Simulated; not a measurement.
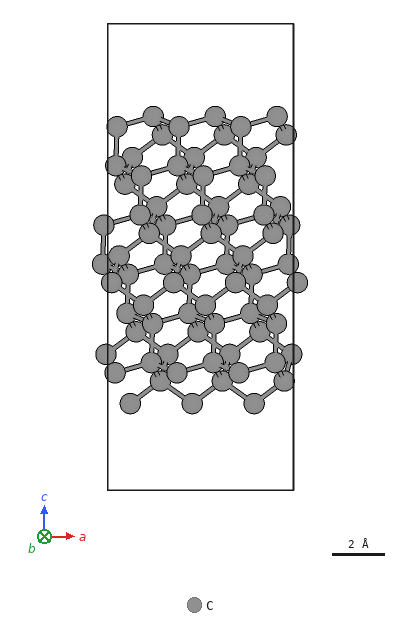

Fig. 1: The input geometry (ball-and-stick view of the 3 × 1 repeat of the cell, with the vacuum cut short, along the b axis). An atom can appear more than once, as a periodic image.

## Single-point calculation, with input and output: C

The run: single-point calculation of C (slab, 24 atoms in the cell). Method and program: DFT PBEsol, scalar-relativistic, plane waves, PAW, no spin polarisation.

The structure derives from an entry of the Crystallography Open Database. It belongs to a series of runs on one base structure; here: (1 0 1) slab cut from the bulk. Figures and captions count atoms from 1; the log counts them from 0 in places.

### What the program printed
```
Warning: crystal.symmetry: narrowed to the stabiliser of the k-point mesh — unitary ops 2 → 1; excluded 1 operation that carries a point of the 11×6×1 mesh (shift [0, 0, 0]) off the mesh (the run samples exactly the mesh kpoints.mp_grid names, as under crystal.symmetry.detect: false, and its converged state has the mesh's symmetry, not the crystal's; ε∞, the Born charges and the force constants of a linear response (`dielectric:` by the response, `phonons.method: dfpt`) are averaged over those of the crystal's operations that the state keeps within a tolerance, where `mesh_tensors`, `unaveraged_element` or `gamma_mean_max_change_ev_ang2` stands beside them; a row that `dielectric.field_direction` solves alone is averaged likewise, with nothing beside; a Γ-centred mesh of equal divisions is mapped onto itself by every operation and keeps the whole group, as does a half-shifted one under kpoints.further_shifts: images)
Engine: dft, x86_64-unknown-linux-gnu
Pseudopotentials: kind: paw
Pseudopotential: C, paw, valence charge 4, recommended cutoff 420 eV (normal), C.paw
Functional definition: PBEsol
  exchange = pbesol_x
  correlation = pbesol_c
Crystal: 24 atoms, lattice volume = 307.039 Å³
Basis set: ecut = 420 eV, 5973 PW (Γ), exchange–correlation on 36×72×360 points (8 copies of the dense FFT grid, shifted against one another)
Bands: 72, of which v1, the nominal top of the filled ones, is band 48 counted from 1 (47 counted from 0)
Symmetry: 1 space group operations
k-points: 34 of 66 (time reversal used)
Non-local potential: C, projectors of the file, l = 0: 2, l = 1: 2, l = 2: 1
PAW form: soft (Blöchl's): semilocal exchange-correlation on the pseudo side does not see the compensation charge
PAW frozen core: C, regenerated for the run's functional, and the local potential with it (the file was generated under x = pbe(κ = 0.804, μ = 0.2195149727645171), c = pbe(β = 0.06672455060314922))
PAW one-centre angular grid: C, 110 points (default); XC on 64 Gauss nodes
Initial density: superposition of atomic densities (neutral atoms: chi_scale 0, normalization atom), corrected by the library's trained network
Initial wavefunctions: pseudopotential atomic-orbital guess
Functional: x = pbesol(κ = 0.804, μ = 0.12345679012345678), c = pbesol(β = 0.046)
SCF iter   1: F=—  HF=-5908.913651 eV  |F-HF|=—  |Δ(HF+E_count)|=         —  Δρ=1.53e-2  dr2=4.86e0  ethr=1.77e-3  p=0.150 e·Å  D=8.82e-2 V/Å  ΔV_dip=-2.31 eV  dr2_dipole=3.42e-2  V_vac-E_F(+/−)=4.91/7.22 eV  ⟨swp⟩=13.0  Hψ=17835  notcnv=0  defer=373
efield: sawtooth ramp at fractional position 0.9800 (placed from the atoms, in the widest stretch of the axis that holds none; the zero of the levels goes with the place), width 0.0400; the density the first Hamiltonian is built on has a dipole p = 0.150 e·Å; the dipole correction subtracts the counter field D = 8.82e-2 V/Å, which shifts the + side's vacuum level by -2.31 eV against the − side's; the planar-averaged density in the ramp window peaks in size at 4.2e-5 e/Å³
preconditioner: auto → LDOS  [metal: Δε(μ)=0.029 eV  Ē_g=15.419 eV  σ=0.050 eV  W_gap=0.31  n_scr=48 (ndim 8)  ℏωp=20.8 eV  f_vac=0.484  D(μ)=2.87/eV (n_scr^D=10)  β→1.0]
SCF iter   2: F=—  HF=-5908.670483 eV  |F-HF|=—  |Δ(HF+E_count)|=   2.43e-1  Δρ=1.38e-2  dr2=1.74e0  ethr=1.77e-3  p=0.104 e·Å  D=6.10e-2 V/Å  ΔV_dip=-1.60 eV  dr2_dipole=1.91e-1  V_vac-E_F(+/−)=5.51/7.11 eV  ⟨swp⟩=3.5  Hψ=4365  notcnv=0  defer=639
SCF iter   3: F=—  HF=-5908.526669 eV  |F-HF|=—  |Δ(HF+E_count)|=   1.44e-1  Δρ=8.10e-3  dr2=9.88e-1  ethr=1.77e-3  p=0.065 e·Å  D=3.82e-2 V/Å  ΔV_dip=-1.00 eV  dr2_dipole=5.45e-1  V_vac-E_F(+/−)=6.00/7.00 eV  ⟨swp⟩=2.4  Hψ=3554  notcnv=0  defer=633
SCF iter   4: F=—  HF=-5908.446374 eV  |F-HF|=—  |Δ(HF+E_count)|=   8.03e-2  Δρ=2.14e-3  dr2=2.39e-2  ethr=1.03e-3  p=0.093 e·Å  D=5.46e-2 V/Å  ΔV_dip=-1.43 eV  dr2_dipole=3.36e-3  V_vac-E_F(+/−)=5.66/7.09 eV  ⟨swp⟩=2.1  Hψ=2528  notcnv=0  defer=633
SCF iter   5: F=—  HF=-5908.445298 eV  |F-HF|=—  |Δ(HF+E_count)|=   1.08e-3  Δρ=9.68e-4  dr2=5.46e-3  ethr=2.49e-5  p=0.091 e·Å  D=5.34e-2 V/Å  ΔV_dip=-1.40 eV  dr2_dipole=8.94e-4  V_vac-E_F(+/−)=5.67/7.07 eV  ⟨swp⟩=2.3  Hψ=3810  notcnv=0  defer=632
SCF iter   6: F=—  HF=-5908.444959 eV  |F-HF|=—  |Δ(HF+E_count)|=   3.39e-4  Δρ=3.99e-4  dr2=2.61e-3  ethr=5.69e-6  p=0.090 e·Å  D=5.31e-2 V/Å  ΔV_dip=-1.39 eV  dr2_dipole=1.52e-3  V_vac-E_F(+/−)=5.68/7.07 eV  ⟨swp⟩=2.6  Hψ=3523  notcnv=0  defer=632
SCF iter   7: F=—  HF=-5908.444855 eV  |F-HF|=—  |Δ(HF+E_count)|=   1.04e-4  Δρ=1.91e-4  dr2=3.55e-4  ethr=2.72e-6  p=0.091 e·Å  D=5.35e-2 V/Å  ΔV_dip=-1.40 eV  dr2_dipole=1.64e-4  V_vac-E_F(+/−)=5.68/7.08 eV  ⟨swp⟩=2.6  Hψ=3195  notcnv=0  defer=632
SCF iter   8: F=—  HF=-5908.444832 eV  |F-HF|=—  |Δ(HF+E_count)|=   2.28e-5  Δρ=7.31e-5  dr2=2.40e-5  ethr=3.69e-7  p=0.091 e·Å  D=5.38e-2 V/Å  ΔV_dip=-1.41 eV  dr2_dipole=1.07e-9  V_vac-E_F(+/−)=5.67/7.08 eV  ⟨swp⟩=2.0  Hψ=3081  notcnv=0  defer=632
SCF iter   9: F=—  HF=-5908.444904 eV  |F-HF|=—  |Δ(HF+E_count)|=   7.13e-5  Δρ=3.79e-5  dr2=9.35e-6  ethr=2.50e-8  p=0.092 e·Å  D=5.40e-2 V/Å  ΔV_dip=-1.41 eV  dr2_dipole=1.83e-6  V_vac-E_F(+/−)=5.67/7.09 eV  ⟨swp⟩=2.5  Hψ=4432  notcnv=0  defer=632
SCF iter  10: F=—  HF=-5908.444904 eV  |F-HF|=—  |Δ(HF+E_count)|=   9.65e-7  Δρ=1.41e-5  dr2=1.30e-6  ethr=9.74e-9  p=0.092 e·Å  D=5.40e-2 V/Å  ΔV_dip=-1.41 eV  dr2_dipole=7.87e-8  V_vac-E_F(+/−)=5.68/7.09 eV  ⟨swp⟩=2.1  Hψ=2878  notcnv=0  defer=632
SCF iter  11: F=—  HF=-5908.444905 eV  |F-HF|=—  |Δ(HF+E_count)|=   5.10e-7  Δρ=5.83e-6  dr2=1.97e-7  ethr=1.35e-9  p=0.092 e·Å  D=5.40e-2 V/Å  ΔV_dip=-1.42 eV  dr2_dipole=3.58e-9  V_vac-E_F(+/−)=5.68/7.09 eV  ⟨swp⟩=2.6  Hψ=3456  notcnv=0  defer=632
SCF iter  12: F=-5908.444905 eV  HF=-5908.444905 eV  |F-HF|=9.72e-8  |Δ(HF+E_count)|=   1.96e-7  Δρ=2.99e-6  dr2=4.29e-8  ethr=1.04e-10  p=0.092 e·Å  D=5.41e-2 V/Å  ΔV_dip=-1.42 eV  dr2_dipole=2.13e-9  V_vac-E_F(+/−)=5.68/7.09 eV  ⟨swp⟩=23.6  Hψ=19496  notcnv=0
SCF 1 converged in 12 iterations: F = -5908.444905 eV  dr2 = 4.29e-8
  greatest PAW one-centre occupation: 0.705 electrons in one spin orbital (limit 2), on the C atom at site 0 (counted from 0), in its partial waves of l = 0
```

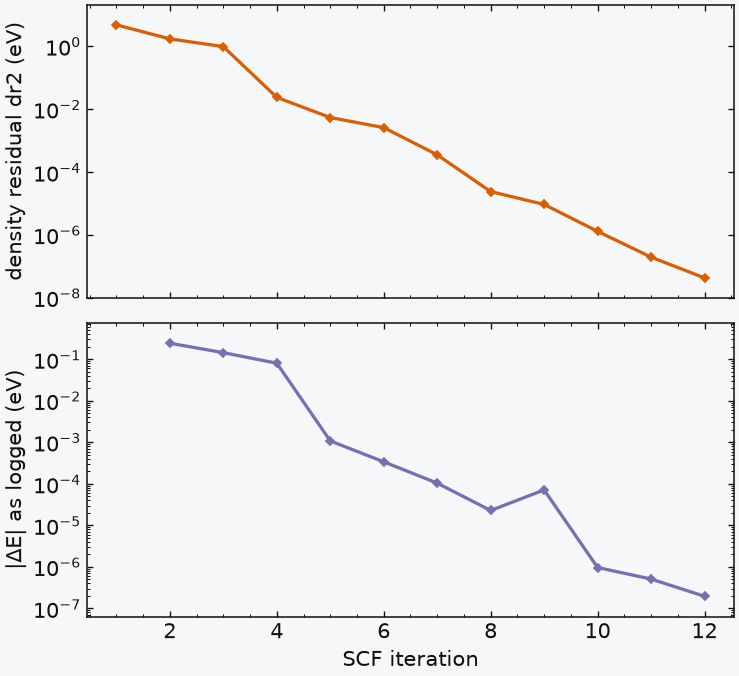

Fig. 2: Convergence of the self-consistent field: density residual dr2 and size of the energy change against the SCF iteration. The residual falls at every step.

```
SCF converged after 12 iterations
Free energy (F): -5908.444905 eV
Harris-Foulkes:  -5908.444905 eV  (|F-HF|=9.72e-8)
Internal energy: -5908.440097 eV  (E = F + TS)
E sigma→0 (E₀):  -5908.442501 eV
Entropy (-TS):   -0.004808 eV (-0.200 meV/atom)
Fermi energy:    2.526924 eV
Dipole field:    D = 0.054120 V/Å  (p = 0.091830 e·Å, saw-weighted, corrected)
Work function:   Φ+ = 5.6748 eV   Φ− = 7.0927 eV
Levels:          The Fermi level and band energies are counted from a zero that moves with the ramp; work functions are not
--- Per-component energies (eV) ---
  E_band       = -628.521207
  E_kinetic    = 2174.024806
  E_local      = -97867.602503  (includes V_loc(G=0)·N_el)
  E_nonlocal   = 642.711230
  E_hartree    = 48005.719025
  E_xc         = -1149.218989
  E_vxc        = -1429.941601  (∫ρ·V_xc dr)
  E_paw        = -2284.721296  (= ΣΔE_a)
  E_vpaw       = -158.531116  (= ΣTr[D̂ρ^β])
  E_aug_tail   = 0.000202  (compensation charges beyond the density's cutoff)
  E_efield     = 0.002485  (sawtooth field / dipole correction)
  E_vefield    = -0.621464  (∫n·V_field dr)
  E_ewald      = 44570.138531
  E_core_change = 0.506412  (= ΣΔE_core)
  E_smearing   = -0.004808  (= −TS)
  E_closure    = 0.000000  (closes the sum)
  Σ components = -5908.444905   (vs F -5908.444905, Δ=0.00e0)
--- Forces (eV/Å), atoms counted from 1 ---
  atom   1  C      0.00070242    -0.59369334     2.84873106
  atom   2  C      0.00210134    -0.43253636    -2.31397390
  atom   3  C     -0.00219643     1.23164458     2.43174802
  atom   4  C      0.00093155    -1.52299622    -2.40241442
  atom   5  C     -0.00040945     1.30054205    -0.63949726
  atom   6  C      0.00048792    -0.31430831    -0.25993301
  atom   7  C     -0.00240982     0.12774204     0.57429331
  atom   8  C      0.00102668     0.04269314    -0.14653732
  atom   9  C      0.00018851     0.17264226    -0.09514732
  atom  10  C     -0.00014569    -0.03946018    -0.06301239
  atom  11  C     -0.00075551    -0.01002399     0.06849829
  atom  12  C      0.00044271    -0.00516803    -0.03575125
  atom  13  C      0.00030965     0.06343003     0.01944994
  atom  14  C     -0.00044108    -0.08808536    -0.04844594
  atom  15  C     -0.00109828     0.04569804     0.00755652
  atom  16  C      0.00194928     0.03266698    -0.05970655
  atom  17  C      0.00064474     0.06344484     0.12049637
  atom  18  C      0.00046371    -0.43545576    -0.10358542
  atom  19  C     -0.00564492     0.01697599     0.01602919
  atom  20  C      0.00292624    -0.70843210     0.15534975
  atom  21  C      0.00261257     1.20296226     2.28887557
  atom  22  C      0.00215415    -2.57146765     0.14106669
  atom  23  C     -0.04555564     3.45107016     1.79822816
  atom  24  C      0.04172319    -1.02980596    -4.30240886
  max |Σ_I F_I| component: 9.08e-5 eV/Å
--- Stress (GPa, compression-positive) ---
       -0.872786       0.021221       0.005495
        0.021221      -6.130774       1.167851
        0.005496       1.167849      -4.405537
  P = ⅓ Tr σ = -3.8030 GPa (-38.030 kbar)
--- Band table (eV; the first three rows and the last of 34) ---
  k-point 0: bands = ["-19.5001", "-18.7346", "-17.6359", "-16.2590", "-14.7216", "-14.4244", "-14.4017", "-13.9800", "-13.5701", "-13.2089", "-12.8282", "-12.4145", "-10.9948", "-9.9830", "-9.9200", "-9.3432", "-8.3442", "-7.9850", "-7.3851", "-6.2301", "-5.4657", "-4.8911", "-4.1539", "-3.6318", "-3.0276", "-3.0119", "-2.8304", "-2.4531", "-2.4231", "-2.3822", "-2.2568", "-1.7133", "-1.6311", "-1.5647", "-1.4778", "-0.9211", "-0.8276", "-0.7375", "-0.2762", "-0.0601", "0.2671", "0.6718", "0.7467", "1.1329", "1.5212", "1.6169", "2.1141", "3.3357", "3.4966", "3.7869", "4.9728", "7.1757", "7.2060", "7.4226", "7.6619", "7.7784", "7.9308", "8.1005", "8.3175", "8.5006", "8.7646", "8.9384", "8.9707", "9.0097", "9.0562", "9.4335", "9.4789", "9.5567", "9.7551", "10.4016", "10.6368", "10.7522"]
  k-point 1: bands = ["-19.3520", "-18.5883", "-17.4948", "-16.1399", "-15.8721", "-15.1746", "-14.6038", "-14.1838", "-13.4865", "-12.9527", "-12.2402", "-11.6747", "-10.6655", "-10.4844", "-9.4185", "-8.8127", "-8.5620", "-7.5893", "-6.8416", "-6.2316", "-5.8593", "-4.4576", "-4.1028", "-3.7838", "-3.6253", "-3.3004", "-2.9834", "-2.5637", "-2.2417", "-2.1705", "-2.1376", "-2.1103", "-1.6871", "-1.6164", "-1.2551", "-1.2495", "-0.9747", "-0.5881", "-0.4220", "-0.2449", "0.1590", "0.5761", "0.6113", "0.6933", "1.4698", "1.5910", "1.8845", "3.2056", "3.3769", "3.4790", "4.8781", "7.0125", "7.3832", "7.7112", "7.8721", "7.9373", "8.0707", "8.2521", "8.3970", "8.7461", "8.8338", "9.1185", "9.1406", "9.2501", "9.4186", "9.4723", "9.6049", "10.0455", "10.4076", "10.5724", "10.7184", "10.9084"]
  k-point 2: bands = ["-18.9089", "-18.1522", "-17.1783", "-17.0577", "-16.4245", "-15.7518", "-15.3242", "-14.3058", "-14.1897", "-12.7799", "-11.4793", "-11.0720", "-10.2159", "-9.5604", "-9.1248", "-8.1614", "-7.6414", "-7.0149", "-6.5207", "-6.0506", "-5.5328", "-5.1855", "-4.7046", "-4.0590", "-4.0051", "-3.7577", "-3.3396", "-3.0704", "-2.6148", "-2.4481", "-2.1952", "-2.0021", "-1.4815", "-1.4657", "-1.3789", "-1.2849", "-0.9527", "-0.6491", "-0.5440", "-0.3907", "-0.0366", "0.1296", "0.4172", "0.7041", "1.0737", "1.3115", "1.8470", "2.4965", "2.8634", "3.4506", "4.6795", "6.8226", "7.1984", "7.6479", "8.3539", "8.5201", "8.6827", "8.7725", "9.0502", "9.1278", "9.3227", "9.5609", "9.6687", "9.7273", "9.7825", "9.9019", "10.1578", "10.4607", "10.4860", "10.5996", "10.7966", "10.8383"]
  k-point 33: bands = ["-15.7217", "-15.0302", "-14.1317", "-13.4213", "-12.9507", "-12.4616", "-12.0671", "-11.7749", "-11.4627", "-11.2821", "-10.8968", "-10.6694", "-10.6001", "-10.3310", "-9.9293", "-9.7041", "-9.5811", "-9.3169", "-8.8401", "-8.7738", "-8.5614", "-7.6068", "-7.2316", "-6.5391", "-6.1398", "-6.0201", "-5.7937", "-5.5091", "-5.1534", "-5.0363", "-4.7565", "-4.4824", "-4.2643", "-3.9199", "-3.3448", "-3.1398", "-2.7906", "-2.6637", "-2.4707", "-2.3135", "-2.2669", "-2.1466", "-1.9843", "-1.8341", "-1.5560", "0.3782", "1.5432", "2.1302", "2.4417", "3.4912", "4.0790", "7.5088", "7.7039", "7.9718", "8.6414", "8.7896", "9.3619", "9.4913", "9.6014", "9.6950", "9.8266", "10.0412", "10.3219", "10.4266", "10.7933", "10.8276", "11.1808", "11.3254", "11.3598", "11.6217", "11.8494", "12.1233"]
```

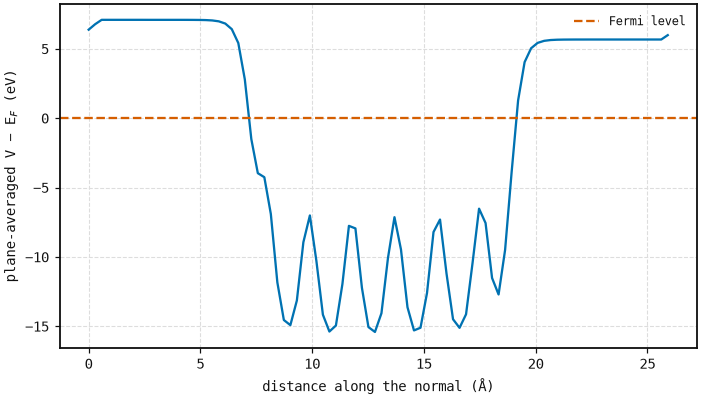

Fig. 3: Plane average of the electrostatic potential energy of an electron across the cell, from the Fermi level. The vacuum level lies 5.67 eV above the Fermi level on the upper side and 7.09 eV on the lower.

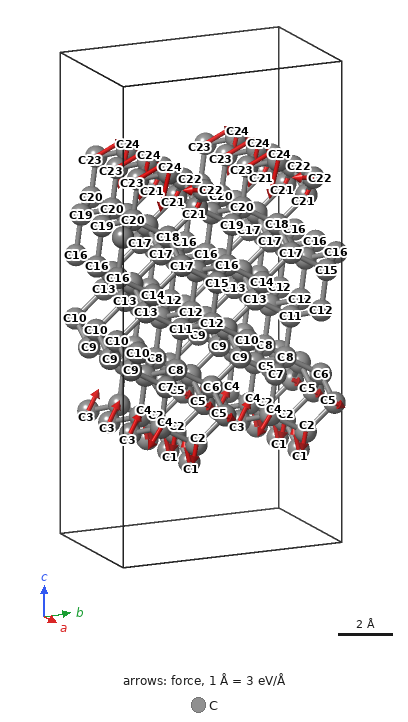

Fig. 4: Forces on the atoms as red arrows (ball-and-stick view of the 3 × 2 repeat of the cell, with the vacuum cut short, seen slightly off an axis; atoms are numbered from 1 in the order of the input); the smallest are left out. The largest act on C24 (4.42 eV/Å); C23 (3.89 eV/Å); C1 (2.91 eV/Å); C4 (2.84 eV/Å), among others. The geometry is not a stationary point of this energy.

The run was set up as follows.

### Input
```yaml
crystal:
  lattice:
    - [2.4988149563, 0.0, 0.0]
    - [-1.2494074781, 4.6899478275, 0.0]
    - [0.0, 0.0, 26.1993824291]
  atoms:
    - { symbol: C, position: [0.3634272829, 0.7268545657, 0.2862662897] }
    - { symbol: C, position: [0.8494814297, 0.6989628593, 0.3198972268] }
    - { symbol: C, position: [0.1172238224, 0.2344476448, 0.3321105817] }
    - { symbol: C, position: [0.7021392464, 0.4042784928, 0.3473330641] }
    - { symbol: C, position: [0.9698816391, 0.9397632782, 0.3595464189] }
    - { symbol: C, position: [0.4559357859, 0.9118715719, 0.3931773561] }
    - { symbol: C, position: [0.7236781786, 0.4473563573, 0.4053907109] }
    - { symbol: C, position: [0.3085936027, 0.6171872053, 0.4206131933] }
    - { symbol: C, position: [0.5763359954, 0.1526719908, 0.4328265482] }
    - { symbol: C, position: [0.0623901422, 0.1247802844, 0.4664574853] }
    - { symbol: C, position: [0.3301325349, 0.6602650698, 0.4786708402] }
    - { symbol: C, position: [0.9150479589, 0.8300959179, 0.4938933226] }
    - { symbol: C, position: [0.1827903516, 0.3655807033, 0.5061066774] }
    - { symbol: C, position: [0.6688444985, 0.3376889969, 0.5397376146] }
    - { symbol: C, position: [0.9365868912, 0.8731737823, 0.5519509694] }
    - { symbol: C, position: [0.5215023152, 0.0430046304, 0.5671734518] }
    - { symbol: C, position: [0.7892447079, 0.5784894158, 0.5793868067] }
    - { symbol: C, position: [0.2752988547, 0.5505977094, 0.6130177438] }
    - { symbol: C, position: [0.5430412474, 0.0860824948, 0.6252310987] }
    - { symbol: C, position: [0.1279566715, 0.2559133429, 0.6404535811] }
    - { symbol: C, position: [0.3956990642, 0.7913981283, 0.6526669359] }
    - { symbol: C, position: [0.881753211, 0.763506422, 0.6862978731] }
    - { symbol: C, position: [0.1494956037, 0.2989912074, 0.6985112279] }
    - { symbol: C, position: [0.7344110277, 0.4688220554, 0.7137337103] }
basis:
  ecutwfc: 420
kpoints:
  mp_grid: { grid: [11, 6, 1] }
hamiltonian:
  xc: pbesol
scf:
  occupations: { method: gaussian, width: 0.05 }
output:
  forces: true
  stress: true
  eigenvalues: true
efield:
  axis: 3
  dipole_correction: true
  ramp_width: 0.04
```

Launched with:
```bash
dft run input.yaml --threads 2 --pin off --max-ram 5120MiB --backend cpu --events-out ev --progress --plain --runs-dir out
```

### Key numbers

```tsv
quantity	value
outcome	converged
electrons treated	96
free energy	−5908.4449 eV
work function, top face	5.67 eV
work function, bottom face	7.09 eV
Fermi energy	2.527 eV
gap on the k-point mesh	none (metallic)
work function (upper face)	5.67 eV
largest force (length of the vector)	4.424 eV/Å
hardware	2 threads of Intel Xeon (Granite Rapids), 192 GiB of memory available, shared host
wall time	26 s (CPU time 51 s)
peak memory	0.92 GiB
```

Warnings of the run: the k-point mesh lowers the symmetry that the run can use.
